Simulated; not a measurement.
**A series of single points on HfO2**

System: HfO2 (P2₁/m, 6 atoms in the cell).
Method: DFT PBE, scalar-relativistic, plane waves, PAW, no spin polarisation.

The 7 runs differ only in the geometry, by a shift of atoms along one path in a fixed cell. The shift s is measured from run 4: O5 moves along the Cartesian direction (0.00, 1.00, 0.00), and Hf1, Hf2, O3, O4 and O6 with it in fixed proportion. The structure derives from a Materials Project entry.

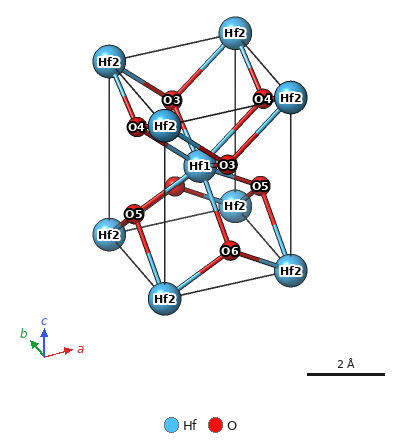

Figure 1. The structure of run 4 (ball-and-stick view of the cell of the calculation, set on other vectors, seen at an oblique angle; atoms are numbered from 1 in the order of the input). An atom can appear more than once, as a periodic image.

## Input of run 4
```yaml
crystal:
  lattice:
    - [3.6043048131, 0.0, 0.0]
    - [0.0, 3.6043048131, 0.0]
    - [0.0, 0.0, 5.2639671549]
  atoms:
    - { symbol: Hf, position: [0.5, 0.5006710376, 0.5] }
    - { symbol: Hf, position: [0.0, -0.0006710376, 0.0] }
    - { symbol: O, position: [0.0, 0.4992735368, 0.6932521152] }
    - { symbol: O, position: [0.5, 0.0007264632, 0.8067478848] }
    - { symbol: O, position: [0.5, -0.020808451, 0.3067478848] }
    - { symbol: O, position: [0.0, 0.520808451, 0.1932521152] }
basis:
  ecutwfc: 420
kpoints:
  mp_grid: { grid: [6, 6, 4] }
hamiltonian:
  xc: pbe
scf:
  occupations: { method: gaussian, width: 0.05 }
output:
  forces: true
  stress: true
  eigenvalues: true
```

Command:
```bash
dft run input.yaml --threads 2 --pin off --max-ram 5120MiB --backend cpu --events-out ev --progress --plain --runs-dir out
```

Lattice vectors (Å) and fractional positions of run 4:
```
   3.604305    0.000000    0.000000
   0.000000    3.604305    0.000000
   0.000000    0.000000    5.263967
Hf  0.500000  0.500671  0.500000
Hf  0.000000 -0.000671  0.000000
O   0.000000  0.499274  0.693252
O   0.500000  0.000726  0.806748
O   0.500000 -0.020808  0.306748
O   0.000000  0.520808  0.193252
```

Run 2 differs from it as follows:
```diff
-    - { symbol: Hf, position: [0.5, 0.5006710376, 0.5] }
-    - { symbol: Hf, position: [0.0, -0.0006710376, 0.0] }
-    - { symbol: O, position: [0.0, 0.4992735368, 0.6932521152] }
-    - { symbol: O, position: [0.5, 0.0007264632, 0.8067478848] }
-    - { symbol: O, position: [0.5, -0.020808451, 0.3067478848] }
-    - { symbol: O, position: [0.0, 0.520808451, 0.1932521152] }
+    - { symbol: Hf, position: [0.5, 0.5013420753, 0.5] }
+    - { symbol: Hf, position: [0.0, -0.0013420753, 0.0] }
+    - { symbol: O, position: [0.0, 0.4985470736, 0.6932521152] }
+    - { symbol: O, position: [0.5, 0.0014529264, 0.8067478848] }
+    - { symbol: O, position: [0.5, -0.0416169019, 0.3067478848] }
+    - { symbol: O, position: [0.0, 0.5416169019, 0.1932521152] }
```

## Results, with one run withheld

```tsv
run	shift s of O5 (Å)	free energy per atom, from the lowest run given (meV)	pressure (GPa)	gap on the mesh (eV)	force along the path (eV/Å)
1	−0.1000	127.22	5.06	4.62	9.053
2	−0.0750	?	?	?	?
3	−0.0500	63.08	2.57	4.65	6.361
4	0.0000	20.91	0.94	4.68	3.774
5	0.0250	7.83	0.43	4.68	2.508
6	0.0500	0.00	0.12	4.67	1.251
7	0.1750	39.30	1.65	4.66	−5.057
```

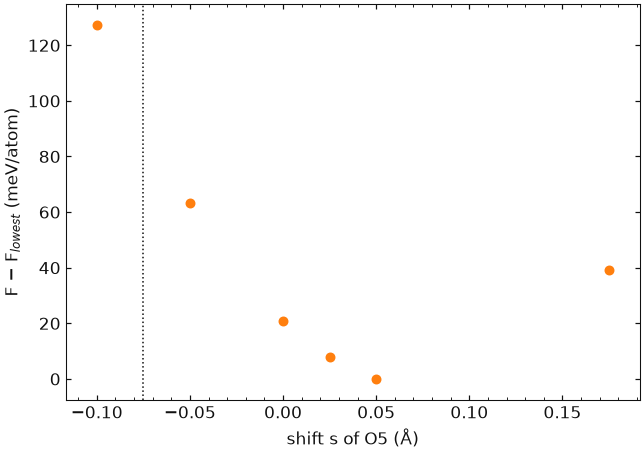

Figure 2. Free energy per atom of the runs given; the dotted line marks run 2.

Fit the runs given and predict run 2.

A cubic polynomial in the coordinate, fitted to the 6 runs given, misses them by at most 0.05 meV per atom. With x = s − 0.0167, it reads F = 11.546 − 486.78 x + 4262.5 x² − 505.29 x³ (meV per atom). At run 2 it gives 92.42 meV per atom, and the run itself gives 92.35. The slope of the fit gives a force −dF/ds of 7.688 eV/Å along the path (summed over the atoms that move), and the printed forces give 7.691 eV/Å. The fit has its minimum at s = 0.0744 Å. The gap on the mesh lies between 4.62 eV (run 1) and 4.68 eV (run 4); run 2 has 4.63 eV. These are gaps of this functional on this mesh, which can miss the band edges; they aren't the measured gap.

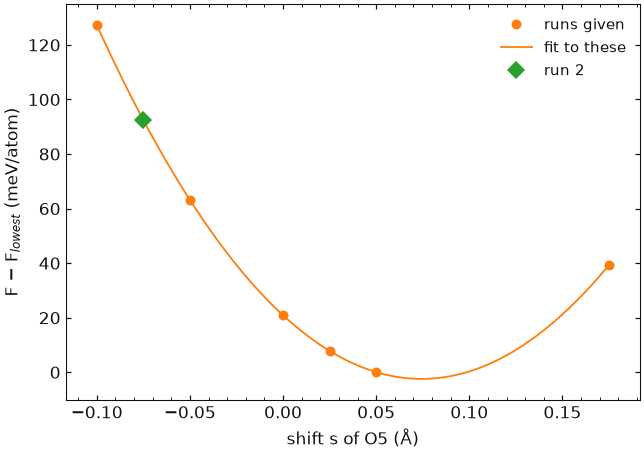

Figure 3. The fit and the withheld run.

## Output, shortened to warnings, some set-up lines, iterations and results (run 2)
```
Basis set: ecut = 420 eV, 1321 PW (Γ), exchange–correlation on 50×50×72 points (8 copies of the dense FFT grid, shifted against one another)
Symmetry: 4 space group operations
k-points: 56 of 144
Initial density: superposition of atomic densities (neutral atoms: chi_scale 0, normalization atom), corrected by the library's trained network
[...]
SCF iter   1: F=—  HF=-33722.468488 eV  |F-HF|=—  |Δ(HF+E_count)|=         —  Δρ=3.27e-3  dr2=2.17e-3  ethr=1.77e-3  ⟨swp⟩=5.7  Hψ=8194  notcnv=0
SCF iter   2: F=—  HF=-33722.469728 eV  |F-HF|=—  |Δ(HF+E_count)|=   1.24e-3  Δρ=1.74e-3  dr2=6.66e-4  ethr=2.86e-6  ⟨swp⟩=2.4  Hψ=5356  notcnv=0
SCF iter   3: F=—  HF=-33722.470232 eV  |F-HF|=—  |Δ(HF+E_count)|=   5.04e-4  Δρ=5.27e-4  dr2=1.56e-4  ethr=8.76e-7  ⟨swp⟩=2.0  Hψ=4062  notcnv=0
SCF iter   4: F=—  HF=-33722.470211 eV  |F-HF|=—  |Δ(HF+E_count)|=   2.14e-5  Δρ=1.46e-4  dr2=1.28e-5  ethr=2.06e-7  ⟨swp⟩=2.0  Hψ=4009  notcnv=0
SCF iter   5: F=—  HF=-33722.470107 eV  |F-HF|=—  |Δ(HF+E_count)|=   1.04e-4  Δρ=6.72e-5  dr2=3.02e-6  ethr=1.69e-8  ⟨swp⟩=2.0  Hψ=3837  notcnv=0
SCF iter   6: F=—  HF=-33722.470109 eV  |F-HF|=—  |Δ(HF+E_count)|=   1.66e-6  Δρ=2.81e-5  dr2=6.40e-7  ethr=3.97e-9  ⟨swp⟩=2.0  Hψ=4321  notcnv=0
SCF iter   7: F=—  HF=-33722.470109 eV  |F-HF|=—  |Δ(HF+E_count)|=   3.73e-7  Δρ=1.38e-5  dr2=1.16e-7  ethr=8.42e-10  ⟨swp⟩=2.0  Hψ=3889  notcnv=0
SCF iter   8: F=-33722.470109 eV  HF=-33722.470109 eV  |F-HF|=5.51e-9  |Δ(HF+E_count)|=   1.37e-7  Δρ=6.82e-6  dr2=2.04e-8  ethr=1.32e-10  ⟨swp⟩=6.6  Hψ=9820  notcnv=0
SCF 1 converged in 8 iterations: F = -33722.470109 eV  dr2 = 2.04e-8
SCF converged after 8 iterations
Free energy (F): -33722.470109 eV
Harris-Foulkes:  -33722.470109 eV  (|F-HF|=5.51e-9)
Internal energy: -33722.470109 eV  (E = F + TS)
E sigma→0 (E₀):  -33722.470109 eV
Fermi energy:    16.760448 eV
--- Per-component energies (eV) ---
  E_band       = 31.264125
  E_kinetic    = 1544.292640
  E_local      = -11883.429898  (includes V_loc(G=0)·N_el)
  E_nonlocal   = -2293.839256
  E_hartree    = 5432.992503
  E_xc         = -895.527923
  E_vxc        = -909.551719  (∫ρ·V_xc dr)
  E_paw        = -14486.516028  (= ΣΔE_a)
  E_vpaw       = 2707.799870  (= ΣTr[D̂ρ^β])
  E_aug_tail   = 0.009961  (compensation charges beyond the density's cutoff)
  E_ewald      = -11140.452108
  E_smearing   = -0.000000  (= −TS)
  E_closure    = -0.000000  (closes the sum)
  Σ components = -33722.470109   (vs F -33722.470109, Δ=0.00e0)
--- Forces (eV/Å), atoms counted from 1 ---
  atom   1  Hf     0.00000000    -1.44841106     0.59060149
  atom   2  Hf     0.00000000     1.44841106    -0.59060149
  atom   3  O      0.00000000     0.13521818    -0.04848037
  atom   4  O      0.00000000    -0.13521818     0.04848037
  atom   5  O      0.00000000     3.79410750    -0.37521424
  atom   6  O      0.00000000    -3.79410750     0.37521424
  max |Σ_I F_I| component: 5.55e-17 eV/Å
--- Stress (GPa, compression-positive) ---
        3.052097       0.000000       0.000000
        0.000000       5.055487      -7.151807
        0.000000      -7.151807       3.017007
  P = ⅓ Tr σ = 3.7082 GPa (37.082 kbar)
```

Notes: Spin–orbit coupling is left out, which matters for Hf.

Run times: 7 timed runs behind this (PBE single point; inputs of 6 atoms) needed 4.1 to 5.8 s of wall time each (median 4.7 s), on 2 threads of Intel Xeon Platinum 8488C (Sapphire Rapids). The hosts were shared, and the program was a development build.
